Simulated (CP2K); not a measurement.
System: SnO$_{2}$, space group R-3m, 3 atoms in the primitive cell.

```cif
data_structure
_symmetry_space_group_name_H-M 'P 1'
_symmetry_Int_Tables_number 1
_cell_length_a 5.1510
_cell_length_b 5.1510
_cell_length_c 5.1510
_cell_angle_alpha 36.594
_cell_angle_beta 36.594
_cell_angle_gamma 36.594
_cell_volume 43.49
loop_
_atom_site_label
_atom_site_type_symbol
_atom_site_fract_x
_atom_site_fract_y
_atom_site_fract_z
_atom_site_occupancy
Sn1 Sn 0.50000 0.50000 0.50000 1
O1 O 0.76283 0.76283 0.76283 1
O2 O 0.23717 0.23717 0.23717 1
```

Method: PBEsol, POTENTIAL_UZH Sn GTH-PBE-q4, O GTH-PBE-q6; TZVP-MOLOPT-PBE-GTH basis, no spin polarisation, no spin-orbit coupling, 10×10×10 k mesh (CP2K).

What will the band structure look like? The path is Γ–L–B1|B–Z–Γ–X|Q–F–P1–Z|L–P.

A semiconductor. The gap along this path is 1.70 eV and indirect, from the valence-band top between Γ and X to the conduction-band bottom at Γ; the smallest direct gap is 1.77 eV, at Γ. At Γ the top valence band lies only 0.07 eV lower. The top valence band spans 1.1 eV and the lowest conduction band 4.2 eV. The direct gaps are 1.77 eV at Γ, 4.12 eV at Z and 5.22 eV at P.

The potentials were made for another functional. The basis of atomic orbitals isn't converged, which shifts gaps and empty levels. LDA, GGA and most meta-GGA functionals understate gaps. The usual form of SnO2 is rutile. In reduced coordinates of the cell that was run, L is (0.5, 0, 0), B1 is (0.5, 0.192, −0.192), B is (0.808, 0.5, 0.192), Z is (0.5, 0.5, 0.5), X is (0.346, 0, −0.346), Q is (0.654, 0.346, 0), F is (0.5, 0.5, 0), P1 is (0.654, 0.654, 0.192) and P is (0.808, 0.346, 0.346).

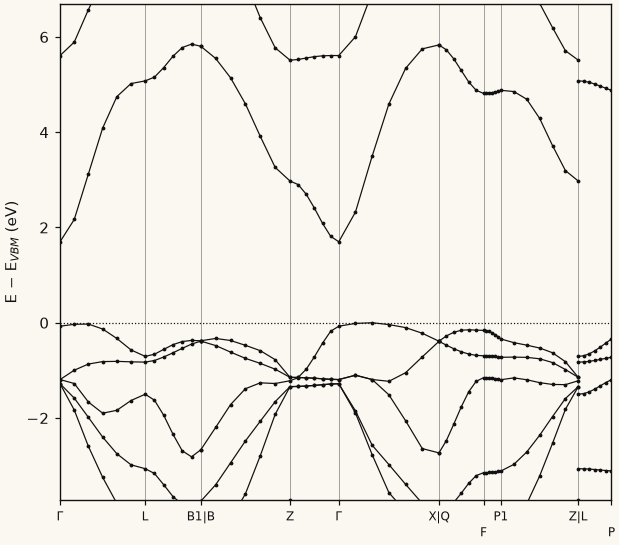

Band structure. Energies are counted from the top of the valence band. The path has few k points, so lines between them are rough.

The PBEsol band structure behind this (3 atoms in its input) took 1.7 min of wall time on one thread of AMD EPYC 7R43 (Zen 3). Command: `OMP_NUM_THREADS=1 cp2k.psmp -i sno2_bands.inp -o sno2_bands.out`. The host was shared with other jobs, which can slow a run.
